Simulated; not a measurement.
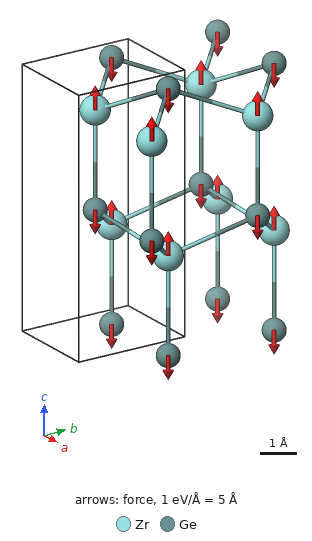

Starting geometry of crystalline ZrGe (a generated structure, set up in P6_3mc) (coarse preliminary run) with the computed forces as red arrows. Style: ball-and-stick. Shown: the cell of the calculation, repeated 2 × 2 × 1 with one cell outlined, slightly off an axis.

Case: Si → Zr on all its sites, cell and atoms relaxed.

Level of theory: DFT PBE, scalar-relativistic, plane waves, PAW. Settings: plane-wave cutoff 420 eV; k-point mesh 6 × 6 × 4; occupations gaussian; smearing width 0.1 eV; no spin polarisation; cell and atoms relaxed; force threshold 0.05 eV/Å; at most 60 steps.

What follows when this structure is relaxed?

Answer. It isn't relaxed: the largest force vector, on Ge atoms, is 0.14 eV/Å. The atoms end up moving mostly along the starting forces (cosine between the two patterns 1.00). The largest moves relative to the cell, 0.34 Å, are those of Zr and Ge atoms. By element the largest moves are Ge 0.34 Å, Zr 0.34 Å. The drawn cell changes as follows: a = b 4.646 → 4.676 Å (+0.6 %), c 7.671 → 5.391 Å (−29.7 %); the volume changes by −28.8 %. Some distances before and after: Ge–Zr 4.800 → 2.695 Å, Ge–Zr 2.871 → 2.695 Å, Ge–Zr 2.851 → 2.700 Å. New near contacts form: Ge–Zr (4.80 → 2.70 Å). Among the angles between lasting bonds that change: Zr–Ge–Zr 109.8° → 90.0°, Ge–Zr–Ge 109.8° → 90.0°, Zr–Ge–Zr 109.2° → 120.0°. The space group (tolerance 0.01 Å) goes from P6_3mc (No. 186) to P6_3/mmc (No. 194). Over 8 accepted moves (9 points after the start) the energy falls by 3.090 eV per cell of the calculation. The largest force component goes from 0.14 to 0.00018 eV/Å. The pressure goes from −9.02 to −0.08 GPa. The SCF was repeated once at an unchanged geometry on a basis and grid sized afresh for the cell, which shifted the energy by 1.6 meV per cell of the calculation at most. Cost: 48 s on 1 thread of Intel(R) Xeon(R) 6975P-C (Granite Rapids), on a shared host, peak memory 0.48 GiB.
